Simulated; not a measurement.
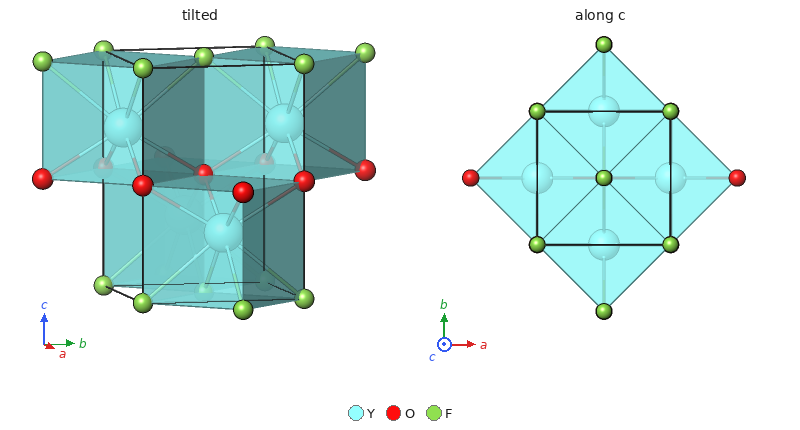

Polyhedral drawing of the structure, looking slightly off an axis and along the c axis. Atoms at the boundary of the conventional unit cell (the box) are drawn once for each face, edge or corner they touch. A few atoms beyond the faces are included.

YOF, space group P4/nmm (No. 129), a = 3.860 Å, b = 3.860 Å, c = 5.500 Å, α = 90.00°, β = 90.00°, γ = 90.00°. The initial geometry was a structure listed in the Materials Project. Earlier steps of the study may have refined or changed the cell and positions. The program was used for an electronic-structure calculation on it.

This one geometry was computed with an electronic-structure code (DFT, plane waves, PAW) at four levels of theory: PBE with spin-orbit coupling, PBE, PBEsol and r2SCAN.

Q: Which level gives the highest pressure at this volume, and what does that say about its equilibrium volume?

A: Highest: PBE with spin-orbit coupling (0.0 GPa) and PBE (0.0 GPa), which points to the largest equilibrium volume. Lowest, with the smallest volume: PBEsol (-5.0 GPa). Levels within 0.5 GPa of each other can't be told apart.

Q: How does the band gap change with the level of theory?

A: PBEsol: a gap of 4.87 eV, indirect; PBE with spin-orbit coupling: a gap of 5.05 eV, indirect; PBE: a gap of 5.05 eV, indirect; r2SCAN: a gap of 5.52 eV, indirect.

Q: Collect the results in a table.

A:
| level | cutoff (eV) | k-mesh of the run's cell | gap (eV) | pressure (GPa) |
| --- | --- | --- | --- | --- |
| PBE with spin-orbit coupling | 420 | 6×6×4 | 5.05 | 0.0 |
| PBE | 420 | 6×6×4 | 5.05 | 0.0 |
| PBEsol | 420 | 6×6×4 | 4.87 | -5.0 |
| r2SCAN | 500 | 6×6×4 | 5.52 | -2.9 |

Gaps are taken on the k-mesh, the band path or extra points of each run.

Wall-clock times with 6 atoms in the input: PBE single point, 30 s; PBEsol single point, 32 s; r2SCAN single point, 40 s; PBE single point with spin-orbit coupling, 48 s. They ran on one thread of Intel Xeon 6975P-C (Granite Rapids). Launch command: `dft run input.yaml --threads 1 --pin off --max-ram 2560MiB --backend cpu --events-out ev --progress --plain --runs-dir out`. The times give a sense of scale, and aren't a controlled comparison. The hosts were shared with other jobs. The program was a development build.
